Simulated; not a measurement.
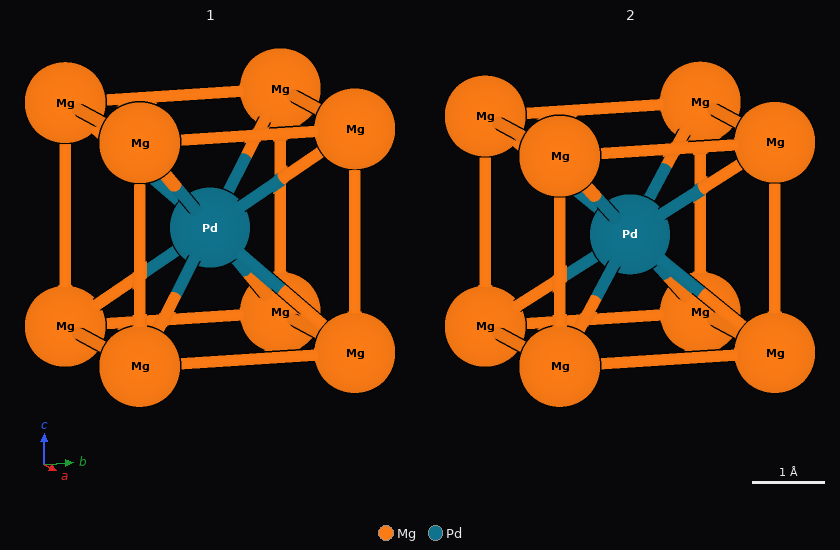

Two geometries of solid MgPd (set up in Pm-3m): one is the relaxed structure, the other was perturbed away from it. Style: ball-and-stick. Shown: the cell of the calculation, slightly off an axis.

The calculation used an electronic-structure code, DFT PBE, scalar-relativistic, plane waves, PAW. (plane-wave cutoff 420 eV; k-point mesh 14 × 14 × 14; occupations gaussian; smearing width 0.1 eV; no spin polarisation)

### Which is the distorted one, and what does the distortion cost?

Structure 2 is the perturbed one. Strain along c alone, −6.0 %, is applied. Symmetry leaves the atoms no freedom, so this is a single point. Among the bonded contacts that change: Mg–Mg 3.186 → 2.995 to 3.186 Å, Pd–Pd 3.186 → 2.995 to 3.186 Å, Mg–Pd 2.759 → 2.705 Å. The space group (tolerance 0.01 Å) goes from Pm-3m (No. 221) to P4/mmm (No. 123). It costs 20.4 meV per atom. The pressure goes from 0.0 to 6.8 GPa. The principal stresses (compression positive) are 7.5 GPa along c and 6.4 GPa across it. All forces vanish by symmetry.

Of two of the runs behind this (PBE single point; inputs of 2 atoms), the shorter took 3.7 s of wall time and the longer 8 s, on one thread (processor not recorded). The program was a development build.
